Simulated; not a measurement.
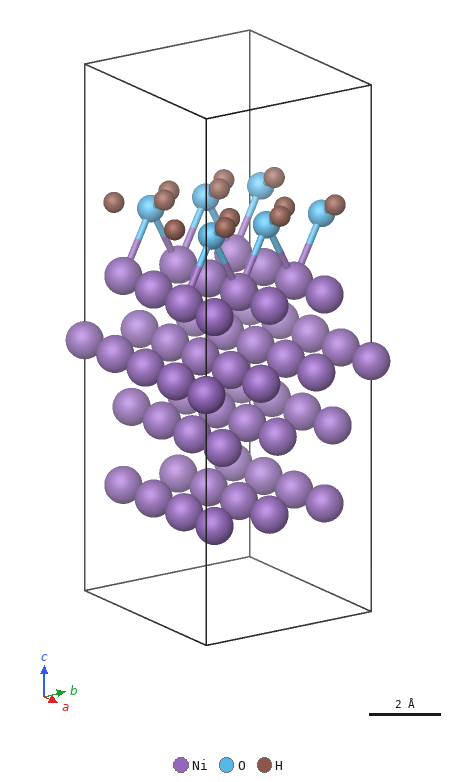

**Figure 1.** The input geometry (ball-and-stick view of the 2 × 3 repeat of the cell, with the vacuum cut short, seen slightly off an axis). An atom can appear more than once, as a periodic image.

**Ni$_{8}$H$_{2}$O: geometry relaxation (part 1 of 3)**

Ni$_{8}$H$_{2}$O (slab, 11 atoms in the cell), computed with DFT PBE+D3(BJ), scalar-relativistic, plane waves, PAW, spin-polarised.

The structure derives from an entry of the Crystallography Open Database. The input holds or restrains some coordinates.

## Input file
```yaml
crystal:
  lattice:
    - [4.9188979732, 0.0, 0.0]
    - [-1.2297244933, 2.1299453017, 0.0]
    - [0.0, 0.0, 25.4043950656]
  atoms:
    - { symbol: Ni, position: [0.3333333333, 0.3333333333, 0.3345877742], spin: 0.77 }
    - { symbol: Ni, position: [0.8333333333, 0.3333333333, 0.3345877742], spin: 0.77 }
    - { symbol: Ni, position: [0.6666666667, 0.6666666667, 0.4136343992], spin: 0.77 }
    - { symbol: Ni, position: [0.1666666667, 0.6666666667, 0.4136343992], spin: 0.77 }
    - { symbol: Ni, position: [0.0, 0.0, 0.4926810241], spin: 0.77 }
    - { symbol: Ni, position: [0.5, 0.0, 0.4926810241], spin: 0.77 }
    - { symbol: Ni, position: [0.3333333333, 0.3333333333, 0.571727649], spin: 0.77 }
    - { symbol: Ni, position: [0.8333333333, 0.3333333333, 0.571727649], spin: 0.77 }
    - { symbol: O, position: [0.3333333333, 0.8333333333, 0.6417942653] }
    - { symbol: H, position: [0.5215775075, 0.87105104, 0.6567523069] }
    - { symbol: H, position: [0.3190193401, 1.1772806324, 0.6567523069] }
basis:
  ecutwfc: 420
kpoints:
  mp_grid: { grid: [7, 13, 1] }
hamiltonian:
  xc: pbe
  dispersion: d3bj
scf:
  occupations: { method: gaussian, width: 0.1 }
output:
  forces: true
  eigenvalues: true
  populations: true
  write_density: true
  write_potential: true
  elf: true
  volumetric_format: npy
magnetization:
  spin_polarized: true
relax:
  adjacent_minimum: "off"
  f_tol: 0.03
  max_steps: 70
  constraints: [{ sites: [0, 1, 2, 3] }]
efield:
  axis: 3
  dipole_correction: true
```

Hardware: 8 threads of Arm Neoverse N1, 98 GiB of memory available, shared host.

Launch command:
```bash
dft run input.yaml --threads 8 --pin off --max-ram 22528MiB --backend cpu --events-out ev --progress --plain --runs-dir out
```

## What the program printed
```
Engine: dft, aarch64-unknown-linux-gnu
Pseudopotentials: kind: paw
Pseudopotential: Ni, paw, valence charge 18, recommended cutoff 420 eV (normal), Ni.paw
Pseudopotential: O, paw, valence charge 6, recommended cutoff 420 eV (normal), O.paw
Pseudopotential: H, paw, valence charge 1, recommended cutoff 420 eV (normal), H.paw
Functional definition: PBE
  parameter kappa = 0.804
  parameter beta = 0.06672455060314922
  exchange = pbe_x(kappa = kappa, mu = beta*pi^2/3)
  correlation = pbe_c(beta = beta)
Crystal: 11 atoms, lattice volume = 266.161 Å³
Basis set: ecut = 420 eV, 5159 PW (Γ), exchange–correlation on 72×36×360 points (8 copies of the dense FFT grid, shifted against one another)
Bands: 95, of which v1, the nominal top of the filled ones, is band 76 counted from 1 (75 counted from 0)
Symmetry: 1 space group operations
k-points: 46 of 91 (time reversal used)
Non-local potential: Ni, projectors of the file, l = 0: 3, l = 1: 2, l = 2: 3, l = 3: 1
Non-local potential: O, projectors of the file, l = 0: 2, l = 1: 2, l = 2: 1
Non-local potential: H, projectors of the file, l = 0: 2, l = 1: 1
PAW form: soft (Blöchl's): semilocal exchange-correlation on the pseudo side does not see the compensation charge
PAW one-centre angular grid: Ni, 590 points (default); XC on 64 Gauss nodes
PAW one-centre angular grid: O, 110 points (default); XC on 64 Gauss nodes
PAW one-centre angular grid: H, 110 points (default); XC on 64 Gauss nodes
Initial density: superposition of atomic densities (neutral atoms: chi_scale 0, normalization atom)
Starting moments: Σ|m| = 6.16 μB on 8 of 11 sites
Initial wavefunctions: pseudopotential atomic-orbital guess
Functional: x = pbe(κ = 0.804, μ = 0.2195149727645171), c = pbe(β = 0.06672455060314922)
SCF iter   1: F=—  HF=-47309.357226 eV  |F-HF|=—  |Δ(HF+E_count)|=         —  Δρ=3.38e-2 (↑2.23e-2 ↓3.38e-2)  dr2=1.50e1  dr2_m=4.44e-1  M=6.269 μB ∫|m|=6.604 μB  β_m=1.00  ethr=3.10e-3  p=-0.000 e·Å  D=-5.61e-7 V/Å  ΔV_dip=0.00 eV  dr2_dipole=1.85e0  V_vac-E_F(+/−)=7.08/7.08 eV  ⟨swp⟩=9.9  Hψ=44044  notcnv=0  defer=343
Mixer restart at iter 1: flushing history
efield: sawtooth ramp at fractional position 0.9457 (placed from the atoms, in the widest stretch of the axis that holds none; the zero of the levels goes with the place), width 0.1000; the density the first Hamiltonian is built on has a dipole p = -0.000 e·Å; the dipole correction subtracts the counter field D = -5.61e-7 V/Å, which shifts the + side's vacuum level by +0.00 eV against the − side's; the planar-averaged density in the ramp window peaks in size at 1.1e-5 e/Å³
preconditioner: auto → LDOS  [metal: Δε(μ)=0.009 eV  Ē_g=8.404 eV  σ=0.100 eV  W_gap=0.05  n_scr=54 (ndim 8)  ℏωp=21.4 eV  f_vac=0.581  D(μ)=15.43/eV (n_scr^D=172)]
spin=Collinear: LDOS preconditioning applied to the charge; magnetization (m = ρ↑ − ρ↓) channel mixes plain (no charge-response kernel on spin).
SCF iter   2: F=—  HF=-47309.410767 eV  |F-HF|=—  |Δ(HF+E_count)|=   5.35e-2  Δρ=1.62e-2 (↑1.62e-2 ↓1.57e-2)  dr2=2.63e0  dr2_m=9.01e-3  M=6.014 μB ∫|m|=6.672 μB  β_m=0.34  ethr=3.10e-3  p=0.143 e·Å  D=9.70e-2 V/Å  ΔV_dip=-2.46 eV  dr2_dipole=2.13e-1  V_vac-E_F(+/−)=3.94/6.40 eV  ⟨swp⟩=2.8  Hψ=15289  notcnv=0  defer=937
density mixer auto → msr1: a metal under ldos (density of states about μ 3.22 of a free-electron gas's, 54 screened modes)
SCF iter   3: F=—  HF=-47312.964410 eV  |F-HF|=—  |Δ(HF+E_count)|=    3.55e0  Δρ=7.75e-3 (↑6.58e-3 ↓7.75e-3)  dr2=2.61e-1  dr2_m=2.33e-2  M=5.896 μB ∫|m|=6.672 μB  β_m=0.39  ethr=1.73e-3  p=0.197 e·Å  D=1.34e-1 V/Å  ΔV_dip=-3.40 eV  dr2_dipole=1.15e-3  V_vac-E_F(+/−)=2.44/5.84 eV  ⟨swp⟩=3.1  Hψ=15009  notcnv=0  defer=922
SCF iter   4: F=—  HF=-47314.808137 eV  |F-HF|=—  |Δ(HF+E_count)|=         —  Δρ=1.08e-2 (↑4.68e-3 ↓1.08e-2)  dr2=2.86e-1  dr2_m=9.03e-2  M=5.548 μB ∫|m|=6.383 μB  β_m=0.39  ethr=1.72e-4  p=0.202 e·Å  D=1.37e-1 V/Å  ΔV_dip=-3.48 eV  dr2_dipole=5.63e-2  V_vac-E_F(+/−)=2.08/5.56 eV  ⟨swp⟩=2.4  Hψ=14811  notcnv=0  defer=878
SCF iter   5: F=—  HF=-47315.574741 eV  |F-HF|=—  |Δ(HF+E_count)|=   7.67e-1  Δρ=8.07e-3 (↑2.97e-3 ↓8.07e-3)  dr2=1.19e-1  dr2_m=4.83e-2  M=5.401 μB ∫|m|=6.221 μB  β_m=0.57  ethr=1.72e-4  p=0.179 e·Å  D=1.21e-1 V/Å  ΔV_dip=-3.08 eV  dr2_dipole=3.34e-3  V_vac-E_F(+/−)=2.33/5.41 eV  ⟨swp⟩=2.2  Hψ=13129  notcnv=0  defer=880
SCF iter   6: F=—  HF=-47316.222127 eV  |F-HF|=—  |Δ(HF+E_count)|=   6.47e-1  Δρ=2.54e-3 (↑1.31e-3 ↓2.54e-3)  dr2=3.40e-2  dr2_m=2.60e-3  M=5.248 μB ∫|m|=6.032 μB  β_m=0.70  ethr=7.82e-5  p=0.167 e·Å  D=1.13e-1 V/Å  ΔV_dip=-2.88 eV  dr2_dipole=2.83e-3  V_vac-E_F(+/−)=2.37/5.24 eV  ⟨swp⟩=2.2  Hψ=15292  notcnv=0  defer=880
SCF iter   7: F=—  HF=-47316.254877 eV  |F-HF|=—  |Δ(HF+E_count)|=   3.27e-2  Δρ=1.49e-3 (↑1.49e-3 ↓1.48e-3)  dr2=1.81e-2  dr2_m=8.50e-4  M=5.209 μB ∫|m|=5.984 μB  β_m=0.58  ethr=2.24e-5  p=0.155 e·Å  D=1.05e-1 V/Å  ΔV_dip=-2.67 eV  dr2_dipole=4.18e-3  V_vac-E_F(+/−)=2.38/5.06 eV  ⟨swp⟩=2.4  Hψ=16399  notcnv=0  defer=870
SCF iter   8: F=—  HF=-47316.254896 eV  |F-HF|=—  |Δ(HF+E_count)|=   1.89e-5  Δρ=5.15e-4 (↑3.37e-4 ↓5.15e-4)  dr2=9.68e-4  dr2_m=1.59e-4  M=5.217 μB ∫|m|=5.994 μB  β_m=0.56  ethr=1.19e-5  p=0.159 e·Å  D=1.08e-1 V/Å  ΔV_dip=-2.75 eV  dr2_dipole=5.20e-5  V_vac-E_F(+/−)=2.37/5.12 eV  ⟨swp⟩=2.0  Hψ=14148  notcnv=0  defer=860
SCF iter   9: F=—  HF=-47316.254793 eV  |F-HF|=—  |Δ(HF+E_count)|=   1.02e-4  Δρ=2.04e-4 (↑1.78e-4 ↓2.04e-4)  dr2=1.26e-4  dr2_m=6.73e-5  M=5.218 μB ∫|m|=5.996 μB  β_m=0.72  ethr=6.37e-7  p=0.159 e·Å  D=1.08e-1 V/Å  ΔV_dip=-2.74 eV  dr2_dipole=1.63e-5  V_vac-E_F(+/−)=2.37/5.11 eV  ⟨swp⟩=3.5  Hψ=16879  notcnv=0  defer=860
SCF iter  10: F=—  HF=-47316.254877 eV  |F-HF|=—  |Δ(HF+E_count)|=   8.34e-5  Δρ=2.24e-4 (↑1.88e-4 ↓2.24e-4)  dr2=2.61e-4  dr2_m=1.09e-5  M=5.217 μB ∫|m|=5.996 μB  β_m=0.58  ethr=8.31e-8  p=0.158 e·Å  D=1.08e-1 V/Å  ΔV_dip=-2.73 eV  dr2_dipole=9.82e-7  V_vac-E_F(+/−)=2.37/5.11 eV  ⟨swp⟩=2.2  Hψ=15911  notcnv=0  defer=862
SCF iter  11: F=—  HF=-47316.254829 eV  |F-HF|=—  |Δ(HF+E_count)|=   4.77e-5  Δρ=8.57e-5 (↑6.97e-5 ↓8.57e-5)  dr2=3.08e-5  dr2_m=3.93e-6  M=5.217 μB ∫|m|=5.996 μB  β_m=0.51  ethr=8.31e-8  p=0.158 e·Å  D=1.08e-1 V/Å  ΔV_dip=-2.73 eV  dr2_dipole=6.34e-7  V_vac-E_F(+/−)=2.38/5.11 eV  ⟨swp⟩=2.2  Hψ=15827  notcnv=0  defer=862
SCF iter  12: F=—  HF=-47316.254821 eV  |F-HF|=—  |Δ(HF+E_count)|=   8.12e-6  Δρ=3.19e-5 (↑1.11e-5 ↓3.19e-5)  dr2=2.59e-6  dr2_m=5.90e-7  M=5.217 μB ∫|m|=5.995 μB  β_m=0.57  ethr=2.03e-8  p=0.158 e·Å  D=1.07e-1 V/Å  ΔV_dip=-2.73 eV  dr2_dipole=2.56e-8  V_vac-E_F(+/−)=2.38/5.11 eV  ⟨swp⟩=2.9  Hψ=17923  notcnv=0  defer=862
SCF iter  13: F=-47316.254823 eV  HF=-47316.254824 eV  |F-HF|=1.71e-6  |Δ(HF+E_count)|=   3.34e-6  Δρ=1.99e-5 (↑2.80e-6 ↓1.99e-5)  dr2=1.82e-6  dr2_m=2.15e-7  M=5.217 μB ∫|m|=5.996 μB  ethr=1.70e-9  p=0.158 e·Å  D=1.07e-1 V/Å  ΔV_dip=-2.73 eV  dr2_dipole=2.37e-7  V_vac-E_F(+/−)=2.38/5.11 eV  ⟨swp⟩=20.1  Hψ=86861  notcnv=0
SCF 1 converged in 13 iterations: F = -47316.254823 eV  dr2 = 1.82e-6
  greatest PAW one-centre occupation: 1.001 electrons in one spin orbital (limit 2), on the Ni atom at site 6 (counted from 0), in its partial waves of l = 1
relax step   1: F+E_penalty+E_count = -47316.25482260 eV  Δ(F+E_penalty+E_count) = +0.000e0 eV  max|allowed force component| = 1.898e0 eV/Å  Δτ_max = 0.0000 Å  (13 SCF iters, dr2 threshold 2.25e-5 eV, accepted)
Initial density: handed on by an earlier stage of this run
Starting moments: Σ|m| = 6.16 μB on 8 of 11 sites; this step starts from the density that it was given
Initial wavefunctions: those handed on with the density
iter 1 solved again at ethr=1.28e-4 eV; its pass at ethr=3.10e-3 eV (dr2=1.95e-1 eV) is discarded
SCF iter   1: F=—  HF=-47316.848946 eV  |F-HF|=—  |Δ(HF+E_count)|=         —  Δρ=6.09e-3 (↑5.75e-3 ↓6.09e-3)  dr2=2.01e-1  dr2_m=2.08e-3  M=5.231 μB ∫|m|=6.023 μB  β_m=1.00  ethr=1.28e-4  p=0.158 e·Å  D=1.07e-1 V/Å  ΔV_dip=-2.73 eV  dr2_dipole=4.63e-2  V_vac-E_F(+/−)=2.40/5.13 eV  ⟨swp⟩=1.9  Hψ=31892  notcnv=0  defer=889
efield: sawtooth ramp at fractional position 0.9457 (handed on by an earlier solve), width 0.1000; the density the first Hamiltonian is built on has a dipole p = 0.158 e·Å; the dipole correction subtracts the counter field D = 1.07e-1 V/Å, which shifts the + side's vacuum level by -2.73 eV against the − side's; the planar-averaged density in the ramp window peaks in size at 4.5e-6 e/Å³
preconditioner: auto → LDOS  [metal: Δε(μ)=0.003 eV  Ē_g=7.602 eV  σ=0.100 eV  W_gap=0.02  n_scr=54 (ndim 8)  ℏωp=21.4 eV  f_vac=0.588  D(μ)=13.12/eV (n_scr^D=110)]
spin=Collinear: LDOS preconditioning applied to the charge; magnetization (m = ρ↑ − ρ↓) channel mixes plain (no charge-response kernel on spin).
SCF iter   2: F=—  HF=-47316.843167 eV  |F-HF|=—  |Δ(HF+E_count)|=   5.78e-3  Δρ=3.96e-3 (↑3.96e-3 ↓3.90e-3)  dr2=6.40e-2  dr2_m=4.36e-4  M=5.229 μB ∫|m|=6.020 μB  β_m=0.49  ethr=1.28e-4  p=0.150 e·Å  D=1.02e-1 V/Å  ΔV_dip=-2.59 eV  dr2_dipole=7.13e-3  V_vac-E_F(+/−)=2.53/5.11 eV  ⟨swp⟩=2.0  Hψ=10387  notcnv=0  defer=899
density mixer auto → msr1: a metal under ldos (density of states about μ 3.09 of a free-electron gas's, 54 screened modes)
SCF iter   3: F=—  HF=-47316.847763 eV  |F-HF|=—  |Δ(HF+E_count)|=   4.60e-3  Δρ=1.52e-3 (↑1.52e-3 ↓1.32e-3)  dr2=7.95e-3  dr2_m=1.28e-3  M=5.231 μB ∫|m|=6.022 μB  β_m=0.57  ethr=4.21e-5  p=0.150 e·Å  D=1.02e-1 V/Å  ΔV_dip=-2.58 eV  dr2_dipole=8.52e-4  V_vac-E_F(+/−)=2.53/5.12 eV  ⟨swp⟩=2.0  Hψ=12655  notcnv=0  defer=902
SCF iter   4: F=—  HF=-47316.850051 eV  |F-HF|=—  |Δ(HF+E_count)|=   2.29e-3  Δρ=9.39e-4 (↑9.30e-4 ↓9.39e-4)  dr2=4.01e-3  dr2_m=6.65e-4  M=5.228 μB ∫|m|=6.016 μB  β_m=0.52  ethr=5.23e-6  p=0.151 e·Å  D=1.03e-1 V/Å  ΔV_dip=-2.61 eV  dr2_dipole=2.91e-4  V_vac-E_F(+/−)=2.49/5.10 eV  ⟨swp⟩=2.0  Hψ=14701  notcnv=0  defer=886
SCF iter   5: F=—  HF=-47316.849275 eV  |F-HF|=—  |Δ(HF+E_count)|=   7.76e-4  Δρ=4.56e-4 (↑3.13e-4 ↓4.56e-4)  dr2=4.39e-4  dr2_m=3.08e-4  M=5.230 μB ∫|m|=6.019 μB  β_m=0.65  ethr=2.64e-6  p=0.152 e·Å  D=1.03e-1 V/Å  ΔV_dip=-2.63 eV  dr2_dipole=1.29e-4  V_vac-E_F(+/−)=2.48/5.11 eV  ⟨swp⟩=2.0  Hψ=12383  notcnv=0  defer=881
SCF iter   6: F=—  HF=-47316.849363 eV  |F-HF|=—  |Δ(HF+E_count)|=   8.76e-5  Δρ=2.26e-4 (↑1.54e-4 ↓2.26e-4)  dr2=1.95e-4  dr2_m=1.80e-5  M=5.229 μB ∫|m|=6.017 μB  β_m=0.62  ethr=2.89e-7  p=0.153 e·Å  D=1.04e-1 V/Å  ΔV_dip=-2.63 eV  dr2_dipole=7.84e-6  V_vac-E_F(+/−)=2.47/5.11 eV  ⟨swp⟩=2.8  Hψ=14952  notcnv=0  defer=896
SCF iter   7: F=—  HF=-47316.849358 eV  |F-HF|=—  |Δ(HF+E_count)|=   4.36e-6  Δρ=1.76e-4 (↑1.43e-4 ↓1.76e-4)  dr2=1.46e-4  dr2_m=3.24e-6  M=5.231 μB ∫|m|=6.019 μB  β_m=0.48  ethr=1.28e-7  p=0.153 e·Å  D=1.04e-1 V/Å  ΔV_dip=-2.64 eV  dr2_dipole=5.79e-6  V_vac-E_F(+/−)=2.47/5.11 eV  ⟨swp⟩=2.1  Hψ=14900  notcnv=0  defer=897
SCF iter   8: F=-47316.849276 eV  HF=-47316.849317 eV  |F-HF|=4.12e-5  |Δ(HF+E_count)|=   4.12e-5  Δρ=7.49e-5 (↑2.45e-5 ↓7.49e-5)  dr2=3.58e-5  dr2_m=4.28e-6  M=5.230 μB ∫|m|=6.018 μB  ethr=6.58e-8  p=0.153 e·Å  D=1.04e-1 V/Å  ΔV_dip=-2.64 eV  dr2_dipole=9.91e-6  V_vac-E_F(+/−)=2.47/5.11 eV  ⟨swp⟩=20.2  Hψ=91440  notcnv=0
SCF 2 converged in 8 iterations: F = -47316.849276 eV  dr2 = 3.58e-5
  Residual-converged pass: ⟨swp⟩=1.0  Hψ=9110  notcnv=0  max |occ|·‖R‖ = 7.0e-9 eV (tolerance 1.0e-8 eV)  dr2=3.58e-5  dr2_m=4.28e-6  dr2_onsite=4.48e-6  max |Δocc| = 7.9e-11
relax step   2: F+E_penalty+E_count = -47316.84927607 eV  Δ(F+E_penalty+E_count) = -5.945e-1 eV  max|allowed force component| = 1.925e0 eV/Å  Δτ_max = 0.1949 Å  (8 SCF iters, dr2 threshold 1.00e-4 eV, accepted)
[... from here on the SCF iterations and repeated set-up lines of each step are left out, up to the last step ...]
SCF 3 converged in 8 iterations: F = -47317.178849 eV  dr2 = 6.51e-5
relax step   3: F+E_penalty+E_count = -47317.17884936 eV  Δ(F+E_penalty+E_count) = -3.296e-1 eV  max|allowed force component| = 1.868e0 eV/Å  Δτ_max = 0.1928 Å  (8 SCF iters, dr2 threshold 1.00e-4 eV, accepted)
SCF 4 converged in 9 iterations: F = -47317.412539 eV  dr2 = 1.24e-5
relax step   4: F+E_penalty+E_count = -47317.41253934 eV  Δ(F+E_penalty+E_count) = -2.337e-1 eV  max|allowed force component| = 9.354e-1 eV/Å  Δτ_max = 0.2000 Å  (9 SCF iters, dr2 threshold 1.00e-4 eV, accepted)
SCF 5 converged in 8 iterations: F = -47317.546674 eV  dr2 = 5.37e-5
relax step   5: F+E_penalty+E_count = -47317.54667377 eV  Δ(F+E_penalty+E_count) = -1.341e-1 eV  max|allowed force component| = 3.230e-1 eV/Å  Δτ_max = 0.1945 Å  (8 SCF iters, dr2 threshold 1.00e-4 eV, accepted)
SCF 6 converged in 9 iterations: F = -47317.601891 eV  dr2 = 3.08e-6
relax step   6: F+E_penalty+E_count = -47317.60189088 eV  Δ(F+E_penalty+E_count) = -5.522e-2 eV  max|allowed force component| = 4.709e-1 eV/Å  Δτ_max = 0.1992 Å  (9 SCF iters, dr2 threshold 1.24e-5 eV, accepted)
SCF 7 converged in 10 iterations: F = -47317.633342 eV  dr2 = 1.35e-5
relax step   7: F+E_penalty+E_count = -47317.63334176 eV  Δ(F+E_penalty+E_count) = -3.145e-2 eV  max|allowed force component| = 3.183e-1 eV/Å  Δτ_max = 0.2000 Å  (10 SCF iters, dr2 threshold 2.64e-5 eV, accepted)
SCF 8 converged in 6 iterations: F = -47317.660722 eV  dr2 = 3.54e-5
relax step   8: F+E_penalty+E_count = -47317.66072166 eV  Δ(F+E_penalty+E_count) = -2.738e-2 eV  max|allowed force component| = 1.615e-1 eV/Å  Δτ_max = 0.1903 Å  (6 SCF iters, dr2 threshold 4.63e-5 eV, accepted)
SCF 9 converged in 9 iterations: F = -47317.682073 eV  dr2 = 2.09e-6
relax step   9: F+E_penalty+E_count = -47317.68207268 eV  Δ(F+E_penalty+E_count) = -2.135e-2 eV  max|allowed force component| = 7.352e-2 eV/Å  Δτ_max = 0.1934 Å  (9 SCF iters, dr2 threshold 6.72e-6 eV, accepted)
SCF 10 converged in 11 iterations: F = -47317.698047 eV  dr2 = 4.81e-7
relax step  10: F+E_penalty+E_count = -47317.69804672 eV  Δ(F+E_penalty+E_count) = -1.597e-2 eV  max|allowed force component| = 3.118e-2 eV/Å  Δτ_max = 0.1985 Å  (11 SCF iters, dr2 threshold 1.12e-6 eV, accepted)
SCF 11 converged in 13 iterations: F = -47317.707201 eV  dr2 = 4.93e-8
relax step  11: F+E_penalty+E_count = -47317.70720090 eV  Δ(F+E_penalty+E_count) = -9.154e-3 eV  max|allowed force component| = 6.392e-2 eV/Å  Δτ_max = 0.1925 Å  (13 SCF iters, accepted)
SCF 12 converged in 14 iterations: F = -47317.703611 eV  dr2 = 2.72e-8
relax step  12: F+E_penalty+E_count = -47317.70361119 eV  Δ(F+E_penalty+E_count) = +3.590e-3 eV  max|allowed force component| = 1.913e-1 eV/Å  Δτ_max = 0.1110 Å  (14 SCF iters, rejected (line search))
SCF 13 converged in 13 iterations: F = -47317.710185 eV  dr2 = 1.31e-8
relax step  13: F+E_penalty+E_count = -47317.71018532 eV  Δ(F+E_penalty+E_count) = -2.984e-3 eV  max|allowed force component| = 1.991e-2 eV/Å  Δτ_max = 0.0555 Å  (13 SCF iters, accepted)
```

Cost: the PBE+D3(BJ) relaxation behind this (11 atoms in its input) needed 23 min (wall time) on 8 threads of Arm Neoverse N1. The machine was shared, so the time is rough. The program was a development build.
